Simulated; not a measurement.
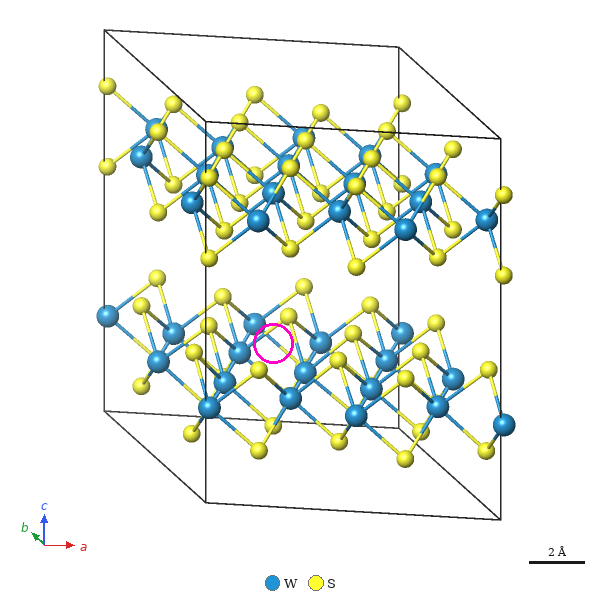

The structure above is drawn in ball-and-stick style and viewed from a general direction. The edges of the supercell are marked. The host is WS$_{2}$, in a cell of 72 sites, and the cell carries a charge of -1. A ring marks the defect's site.

Question: What defect is present?

Answer: A sulfur vacancy. Around the empty site lie three W at about 2.4 Å.

The calculation used DFT PBE, scalar-relativistic, plane waves, PAW, with a 420 eV plane-wave basis, a 2×2×2 grid in reciprocal space, Gaussian smearing of 0.01 eV, collinear spins.

Question: Does the calculation give a net moment?

Answer: Yes, a net moment of 1.0 μB per cell in this solution, though bands are partly filled on the k-mesh, so it needn't be a moment of the defect.

The atoms were relaxed in the host's cell with the program, DFT PBE, scalar-relativistic, plane waves, PAW.

Timing: the PBE relaxation behind this (71 atoms in its input) took 8.4 min on 8 threads of Intel Xeon Platinum 8488C (Sapphire Rapids), with a peak memory of 16 GiB. The machine was shared, so the time is rough. The program was a development build.
